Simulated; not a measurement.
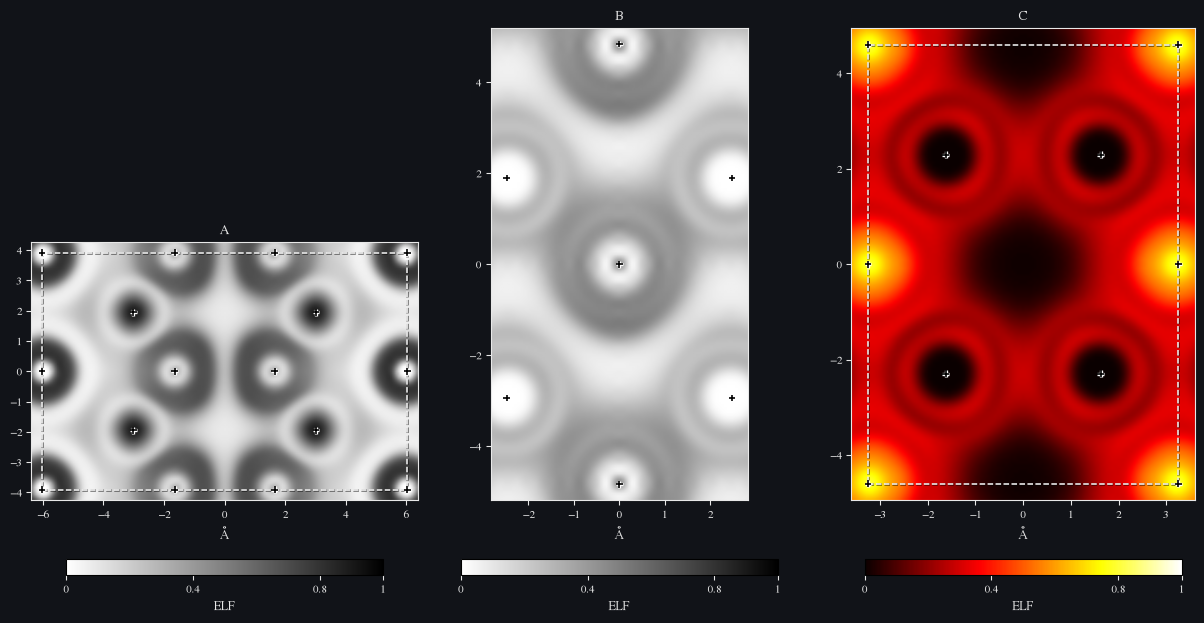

The electron localisation function of 3 systems, each on a plane through atoms (crosses mark nuclei in the plane).

These are results of an electronic-structure code, Kohn-Sham DFT of a periodic cell, PBE, built-in PAW, not measurements.

System 1: In2Au, the (101) plane of the conventional cell. Space group Fm-3m; computed pressure about 6 GPa in this cell.

```xyz
12
Lattice="6.5020 0.0000 0.0000 0.0000 6.5020 0.0000 0.0000 0.0000 6.5020" Properties=species:S:1:pos:R:3 pbc="T T T"
Au    0.0000    0.0000    0.0000
Au    3.2510    3.2510    0.0000
Au    3.2510    0.0000    3.2510
Au    0.0000    3.2510    3.2510
In    4.8765    1.6255    1.6255
In    1.6255    4.8765    1.6255
In    1.6255    1.6255    4.8765
In    4.8765    4.8765    4.8765
In    1.6255    1.6255    1.6255
In    4.8765    4.8765    1.6255
In    4.8765    1.6255    4.8765
In    1.6255    4.8765    4.8765
```

System 2: EuFe2As2, the (11̄0) plane of the conventional cell. Space group Fmmm; not relaxed (largest force 0.8 eV/Å); computed pressure about −6 GPa in this cell; no Hubbard U on the f states and no spin–orbit coupling; spin-polarised.

System 3: InBi, the (100) plane of the conventional cell. Space group P4/nmm.

### Match each panel to its system.

Panel A is system 2, EuFe2As2: the plane holds Eu, As and Fe. Fe–As (2.38 Å): the ELF is about 0.45 at the midpoint. Panel B is system 3, InBi: the plane holds Bi and In. In–Bi (3.12 Å): the ELF is about 0.40 at the midpoint. Panel C is system 1, In2Au: the plane holds Au and In. In–Au (2.82 Å): the ELF is about 0.30 at the midpoint.

Time and hardware: 3 timed runs behind this (PBE single point; inputs of 3 to 5 atoms) needed 1.8 to 76 s of wall time each, on 2 threads of various AMD EPYC, Arm Neoverse and Intel Xeon processors. Launch command: `dft run input.yaml --threads 2 --pin off --max-ram 5632MiB --backend cpu --events-out ev --progress --plain --runs-dir out`. The hosts were shared, so the times are rough. The program was a development build.
